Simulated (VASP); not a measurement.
## MoSi2: geometry relaxation (part 4 of 4)

Continued. System: MoSi2 (P6₂22, 9 atoms in the cell). Method: Kohn-Sham DFT of a periodic cell, PBE, VASP PAW PBE potentials, recommended, no spin polarisation (VASP 6.6.1); cutoff 600 eV, 5×5×3 k-mesh, fermi-dirac of 0.05 eV. The structure derives from a Materials Project entry.

Geometry of the input (Å; fractional positions):
```
4.5855  0.0000  0.0000
-2.2927  3.9711  0.0000
0.0000  0.0000  6.5798
Mo 0.5000  0.5000  0.8333
Mo -0.0000  0.5000  0.1667
Mo 0.5000  0.0000  0.5000
Si 0.1639  0.3277  0.5000
Si 0.6723  0.8361  0.1667
Si 0.8361  0.1639  0.8333
Si 0.8361  0.6723  0.5000
Si 0.3277  0.1639  0.1667
Si 0.1639  0.8361  0.8333
```

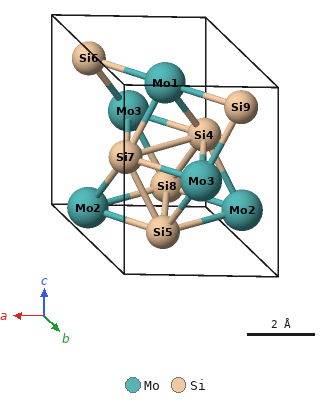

**Figure 1.** The geometry at step 8 of the log (ball-and-stick view of the cell of the calculation, seen at an oblique angle; atoms are numbered from 1 in the order of the input).

**CONTCAR**
```
Si2Mo
   1.00000000000000
     4.6150648200281639   -0.0000000000003735    0.0000000000000000
    -2.3075324100647276    3.9967633742518913   -0.0000000000000000
    -0.0000000000000000    0.0000000000000000    6.6066725692149291
  Mo              Si
     3     6
Direct
     0.5000000000000000    0.5000000000000000    0.8333333332999970
     0.0000000000000000    0.5000000000000000    0.1666666667000030
     0.5000000000000000    0.0000000000000000    0.5000000000000000
     0.1639903245023126    0.3279806490046252    0.5000000000000000
     0.6720193509953750    0.8360096754976872    0.1666666667000030
     0.8360096754976872    0.1639903245023126    0.8333333332999970
     0.8360096754976872    0.6720193509953749    0.5000000000000000
     0.3279806490046252    0.1639903245023126    0.1666666667000030
     0.1639903245023126    0.8360096754976872    0.8333333332999970

  0.00000000E+00  0.00000000E+00  0.00000000E+00
  0.00000000E+00  0.00000000E+00  0.00000000E+00
  0.00000000E+00  0.00000000E+00  0.00000000E+00
  0.00000000E+00  0.00000000E+00  0.00000000E+00
  0.00000000E+00  0.00000000E+00  0.00000000E+00
  0.00000000E+00  0.00000000E+00  0.00000000E+00
  0.00000000E+00  0.00000000E+00  0.00000000E+00
  0.00000000E+00  0.00000000E+00  0.00000000E+00
  0.00000000E+00  0.00000000E+00  0.00000000E+00
```

**Trajectory as extended XYZ (Å, eV, eV/Å), 16 frames, from step=0 to step=15**
```
9
Lattice="4.5855 0.0000 0.0000 -2.2927 3.9711 0.0000 0.0000 0.0000 6.5798" Properties=species:S:1:pos:R:3:forces:R:3 step=0 energy=-69.52543
Mo    1.1464    1.9856    5.4831    0.0000   0.0000   0.0000
Mo   -1.1464    1.9856    1.0966    0.0000   0.0000   0.0000
Mo    2.2927    0.0000    3.2899    0.0000   0.0000   0.0000
Si    0.0000    1.3015    3.2899    0.0000   0.0118   0.0000
Si    1.1656    3.3204    1.0966   -0.0102  -0.0059   0.0000
Si    3.4583    0.6508    5.4831   -0.0102   0.0059   0.0000
Si    2.2927    2.6696    3.2899    0.0000  -0.0118   0.0000
Si    1.1272    0.6508    1.0966    0.0102   0.0059   0.0000
Si   -1.1656    3.3204    5.4831    0.0102  -0.0059   0.0000
9
Lattice="4.6543 -0.0000 0.0000 -2.3271 4.0307 -0.0000 -0.0000 0.0000 6.6697" Properties=species:S:1:pos:R:3:forces:R:3 step=1 energy=-69.49408
Mo    1.1636    2.0154    5.5581    0.0000   0.0000   0.0000
Mo   -1.1636    2.0154    1.1116    0.0000   0.0000   0.0000
Mo    2.3271    0.0000    3.3348    0.0000   0.0000   0.0000
Si    0.0000    1.3216    3.3348    0.0000   0.0187   0.0000
Si    1.1826    3.3699    1.1116   -0.0162  -0.0094   0.0000
Si    3.5097    0.6608    5.5581   -0.0162   0.0094   0.0000
Si    2.3271    2.7091    3.3348    0.0000  -0.0187   0.0000
Si    1.1446    0.6608    1.1116    0.0162   0.0094   0.0000
Si   -1.1826    3.3699    5.5581    0.0162  -0.0094   0.0000
9
Lattice="4.6120 -0.0000 0.0000 -2.3060 3.9941 -0.0000 -0.0000 0.0000 6.6144" Properties=species:S:1:pos:R:3:forces:R:3 step=2 energy=-69.54808
Mo    1.1530    1.9971    5.5120    0.0000   0.0000   0.0000
Mo   -1.1530    1.9971    1.1024    0.0000   0.0000   0.0000
Mo    2.3060    0.0000    3.3072    0.0000   0.0000   0.0000
Si    0.0000    1.3093    3.3072    0.0000   0.0136   0.0000
Si    1.1721    3.3395    1.1024   -0.0118  -0.0068   0.0000
Si    3.4781    0.6546    5.5120   -0.0118   0.0068   0.0000
Si    2.3060    2.6848    3.3072    0.0000  -0.0136   0.0000
Si    1.1339    0.6546    1.1024    0.0118   0.0068   0.0000
Si   -1.1721    3.3395    5.5120    0.0118  -0.0068   0.0000
9
Lattice="4.6115 -0.0000 0.0000 -2.3057 3.9936 -0.0000 -0.0000 0.0000 6.6137" Properties=species:S:1:pos:R:3:forces:R:3 step=3 energy=-69.54807
Mo    1.1529    1.9968    5.5114    0.0000   0.0000   0.0000
Mo   -1.1529    1.9968    1.1023    0.0000   0.0000   0.0000
Mo    2.3057    0.0000    3.3069    0.0000   0.0000   0.0000
Si    0.0000    1.3091    3.3069    0.0000   0.0138   0.0000
Si    1.1720    3.3391    1.1023   -0.0120  -0.0069   0.0000
Si    3.4777    0.6546    5.5114   -0.0120   0.0069   0.0000
Si    2.3057    2.6845    3.3069    0.0000  -0.0138   0.0000
Si    1.1337    0.6546    1.1023    0.0120   0.0069   0.0000
Si   -1.1720    3.3391    5.5114    0.0120  -0.0069   0.0000
9
Lattice="4.6143 -0.0000 0.0000 -2.3072 3.9961 -0.0000 -0.0000 0.0000 6.6060" Properties=species:S:1:pos:R:3:forces:R:3 step=4 energy=-69.54833
Mo    1.1536    1.9981    5.5050    0.0000   0.0000   0.0000
Mo   -1.1536    1.9981    1.1010    0.0000   0.0000   0.0000
Mo    2.3072    0.0000    3.3030    0.0000   0.0000   0.0000
Si    0.0000    1.3105    3.3030    0.0000   0.0024   0.0000
Si    1.1722    3.3409    1.1010   -0.0021  -0.0012   0.0000
Si    3.4794    0.6553    5.5050   -0.0021   0.0012   0.0000
Si    2.3072    2.6856    3.3030    0.0000  -0.0024   0.0000
Si    1.1349    0.6553    1.1010    0.0021   0.0012   0.0000
Si   -1.1722    3.3409    5.5050    0.0021  -0.0012   0.0000
9
Lattice="4.6148 -0.0000 0.0000 -2.3074 3.9965 -0.0000 -0.0000 0.0000 6.6048" Properties=species:S:1:pos:R:3:forces:R:3 step=5 energy=-69.54833
Mo    1.1537    1.9983    5.5040    0.0000   0.0000   0.0000
Mo   -1.1537    1.9983    1.1008    0.0000   0.0000   0.0000
Mo    2.3074    0.0000    3.3024    0.0000   0.0000   0.0000
Si    0.0000    1.3107    3.3024    0.0000   0.0007   0.0000
Si    1.1723    3.3411    1.1008   -0.0006  -0.0004   0.0000
Si    3.4796    0.6554    5.5040   -0.0006   0.0004   0.0000
Si    2.3074    2.6858    3.3024    0.0000  -0.0007   0.0000
Si    1.1351    0.6554    1.1008    0.0006   0.0004   0.0000
Si   -1.1723    3.3411    5.5040    0.0006  -0.0004   0.0000
9
Lattice="4.6145 -0.0000 0.0000 -2.3073 3.9963 -0.0000 -0.0000 0.0000 6.6054" Properties=species:S:1:pos:R:3:forces:R:3 step=6 energy=-69.54833
Mo    1.1536    1.9982    5.5045    0.0000   0.0000   0.0000
Mo   -1.1536    1.9982    1.1009    0.0000   0.0000   0.0000
Mo    2.3073    0.0000    3.3027    0.0000   0.0000   0.0000
Si    0.0000    1.3106    3.3027    0.0000   0.0015   0.0000
Si    1.1722    3.3410    1.1009   -0.0013  -0.0007   0.0000
Si    3.4795    0.6553    5.5045   -0.0013   0.0007   0.0000
Si    2.3073    2.6857    3.3027    0.0000  -0.0015   0.0000
Si    1.1350    0.6553    1.1009    0.0013   0.0007   0.0000
Si   -1.1722    3.3410    5.5045    0.0013  -0.0007   0.0000
9
Lattice="4.6145 -0.0000 0.0000 -2.3072 3.9962 -0.0000 -0.0000 0.0000 6.6056" Properties=species:S:1:pos:R:3:forces:R:3 step=7 energy=-69.54833
Mo    1.1536    1.9981    5.5047    0.0000   0.0000   0.0000
Mo   -1.1536    1.9981    1.1009    0.0000   0.0000   0.0000
Mo    2.3072    0.0000    3.3028    0.0000   0.0000   0.0000
Si    0.0000    1.3106    3.3028    0.0000   0.0018   0.0000
Si    1.1722    3.3409    1.1009   -0.0016  -0.0009   0.0000
Si    3.4795    0.6553    5.5047   -0.0016   0.0009   0.0000
Si    2.3072    2.6857    3.3028    0.0000  -0.0018   0.0000
Si    1.1350    0.6553    1.1009    0.0016   0.0009   0.0000
Si   -1.1722    3.3409    5.5047    0.0016  -0.0009   0.0000
9
Lattice="4.6144 -0.0000 0.0000 -2.3072 3.9962 -0.0000 -0.0000 0.0000 6.6058" Properties=species:S:1:pos:R:3:forces:R:3 step=8 energy=-69.54833
Mo    1.1536    1.9981    5.5049    0.0000   0.0000   0.0000
Mo   -1.1536    1.9981    1.1010    0.0000   0.0000   0.0000
Mo    2.3072    0.0000    3.3029    0.0000   0.0000   0.0000
Si    0.0000    1.3105    3.3029    0.0000   0.0021   0.0000
Si    1.1722    3.3409    1.1010   -0.0018  -0.0011   0.0000
Si    3.4794    0.6553    5.5049   -0.0018   0.0011   0.0000
Si    2.3072    2.6856    3.3029    0.0000  -0.0021   0.0000
Si    1.1350    0.6553    1.1010    0.0018   0.0011   0.0000
Si   -1.1722    3.3409    5.5049    0.0018  -0.0011   0.0000
9
Lattice="4.6160 -0.0000 0.0000 -2.3080 3.9976 -0.0000 -0.0000 0.0000 6.6077" Properties=species:S:1:pos:R:3:forces:R:3 step=9 energy=-69.54832
Mo    1.1540    1.9988    5.5064    0.0000   0.0000   0.0000
Mo   -1.1540    1.9988    1.1013    0.0000   0.0000   0.0000
Mo    2.3080    0.0000    3.3038    0.0000   0.0000   0.0000
Si    0.0000    1.3112    3.3038    0.0000   0.0001   0.0000
Si    1.1725    3.3420    1.1013   -0.0001  -0.0001   0.0000
Si    3.4805    0.6556    5.5064   -0.0001   0.0001   0.0000
Si    2.3080    2.6864    3.3038    0.0000  -0.0001   0.0000
Si    1.1355    0.6556    1.1013    0.0001   0.0001   0.0000
Si   -1.1725    3.3420    5.5064    0.0001  -0.0001   0.0000
9
Lattice="4.6151 -0.0000 0.0000 -2.3075 3.9968 -0.0000 -0.0000 0.0000 6.6066" Properties=species:S:1:pos:R:3:forces:R:3 step=10 energy=-69.54835
Mo    1.1538    1.9984    5.5055    0.0000   0.0000   0.0000
Mo   -1.1538    1.9984    1.1011    0.0000   0.0000   0.0000
Mo    2.3075    0.0000    3.3033    0.0000   0.0000   0.0000
Si    0.0000    1.3108    3.3033    0.0000   0.0014   0.0000
Si    1.1723    3.3414    1.1011   -0.0012  -0.0007   0.0000
Si    3.4799    0.6554    5.5055   -0.0012   0.0007   0.0000
Si    2.3075    2.6860    3.3033    0.0000  -0.0014   0.0000
Si    1.1352    0.6554    1.1011    0.0012   0.0007   0.0000
Si   -1.1723    3.3414    5.5055    0.0012  -0.0007   0.0000
9
Lattice="4.6152 -0.0000 0.0000 -2.3076 3.9969 -0.0000 -0.0000 0.0000 6.6068" Properties=species:S:1:pos:R:3:forces:R:3 step=11 energy=-69.54835
Mo    1.1538    1.9984    5.5056    0.0000   0.0000   0.0000
Mo   -1.1538    1.9984    1.1011    0.0000   0.0000   0.0000
Mo    2.3076    0.0000    3.3034    0.0000   0.0000   0.0000
Si    0.0000    1.3108    3.3034    0.0000   0.0011   0.0000
Si    1.1724    3.3414    1.1011   -0.0010  -0.0006   0.0000
Si    3.4800    0.6554    5.5056   -0.0010   0.0006   0.0000
Si    2.3076    2.6860    3.3034    0.0000  -0.0011   0.0000
Si    1.1352    0.6554    1.1011    0.0010   0.0006   0.0000
Si   -1.1724    3.3414    5.5056    0.0010  -0.0006   0.0000
9
Lattice="4.6152 -0.0000 0.0000 -2.3076 3.9968 -0.0000 -0.0000 0.0000 6.6067" Properties=species:S:1:pos:R:3:forces:R:3 step=12 energy=-69.54835
Mo    1.1538    1.9984    5.5056    0.0000   0.0000   0.0000
Mo   -1.1538    1.9984    1.1011    0.0000   0.0000   0.0000
Mo    2.3076    0.0000    3.3034    0.0000   0.0000   0.0000
Si    0.0000    1.3108    3.3034    0.0000   0.0012   0.0000
Si    1.1724    3.3414    1.1011   -0.0011  -0.0006   0.0000
Si    3.4799    0.6554    5.5056   -0.0011   0.0006   0.0000
Si    2.3076    2.6860    3.3034    0.0000  -0.0012   0.0000
Si    1.1352    0.6554    1.1011    0.0011   0.0006   0.0000
Si   -1.1724    3.3414    5.5056    0.0011  -0.0006   0.0000
9
Lattice="4.6151 -0.0000 0.0000 -2.3076 3.9968 -0.0000 -0.0000 0.0000 6.6067" Properties=species:S:1:pos:R:3:forces:R:3 step=13 energy=-69.54835
Mo    1.1538    1.9984    5.5056    0.0000   0.0000   0.0000
Mo   -1.1538    1.9984    1.1011    0.0000   0.0000   0.0000
Mo    2.3076    0.0000    3.3033    0.0000   0.0000   0.0000
Si    0.0000    1.3108    3.3033    0.0000   0.0013   0.0000
Si    1.1724    3.3414    1.1011   -0.0011  -0.0006   0.0000
Si    3.4799    0.6554    5.5056   -0.0011   0.0006   0.0000
Si    2.3076    2.6860    3.3033    0.0000  -0.0013   0.0000
Si    1.1352    0.6554    1.1011    0.0011   0.0006   0.0000
Si   -1.1724    3.3414    5.5056    0.0011  -0.0006   0.0000
9
Lattice="4.6151 -0.0000 0.0000 -2.3075 3.9968 -0.0000 -0.0000 0.0000 6.6066" Properties=species:S:1:pos:R:3:forces:R:3 step=14 energy=-69.54835
Mo    1.1538    1.9984    5.5055    0.0000   0.0000   0.0000
Mo   -1.1538    1.9984    1.1011    0.0000   0.0000   0.0000
Mo    2.3075    0.0000    3.3033    0.0000   0.0000   0.0000
Si    0.0000    1.3108    3.3033    0.0000   0.0013   0.0000
Si    1.1723    3.3414    1.1011   -0.0011  -0.0007   0.0000
Si    3.4799    0.6554    5.5055   -0.0011   0.0007   0.0000
Si    2.3075    2.6860    3.3033    0.0000  -0.0013   0.0000
Si    1.1352    0.6554    1.1011    0.0011   0.0007   0.0000
Si   -1.1723    3.3414    5.5055    0.0011  -0.0007   0.0000
9
Lattice="4.6151 -0.0000 0.0000 -2.3075 3.9968 -0.0000 -0.0000 0.0000 6.6067" Properties=species:S:1:pos:R:3:forces:R:3 step=15 energy=-69.54835
Mo    1.1538    1.9984    5.5056    0.0000   0.0000   0.0000
Mo   -1.1538    1.9984    1.1011    0.0000   0.0000   0.0000
Mo    2.3075    0.0000    3.3033    0.0000   0.0000   0.0000
Si    0.0000    1.3109    3.3033    0.0000   0.0004   0.0000
Si    1.1723    3.3413    1.1011   -0.0003  -0.0002   0.0000
Si    3.4798    0.6554    5.5056   -0.0003   0.0002   0.0000
Si    2.3075    2.6859    3.3033    0.0000  -0.0004   0.0000
Si    1.1352    0.6554    1.1011    0.0003   0.0002   0.0000
Si   -1.1723    3.3413    5.5056    0.0003  -0.0002   0.0000
```

**Key numbers**

- outcome: converged
- space group (tolerance 0.01 Å): P6₂22 (180)
- electrons treated: 66
- free energy: −69.5483 eV
- Fermi energy: 12.604 eV
- gap on the k-point mesh: 0.60 eV
- pressure: 0.00 GPa
- final volume: 121.86 Å³
- largest force (length of the vector) at the end: under 0.001 eV/Å
- final cell: a = 4.615 Å, b = 4.615 Å, c = 6.607 Å, α = 90.00°, β = 90.00°, γ = 120.00°
- hardware: 1 thread of Intel Xeon @ 2.50GHz (Skylake/Cascade Lake), 128 GiB of memory available, shared host
- wall time: 9.6 min
- peak memory: 0.32 GiB

Settings noted for this run: EDIFFG set to -0.001.
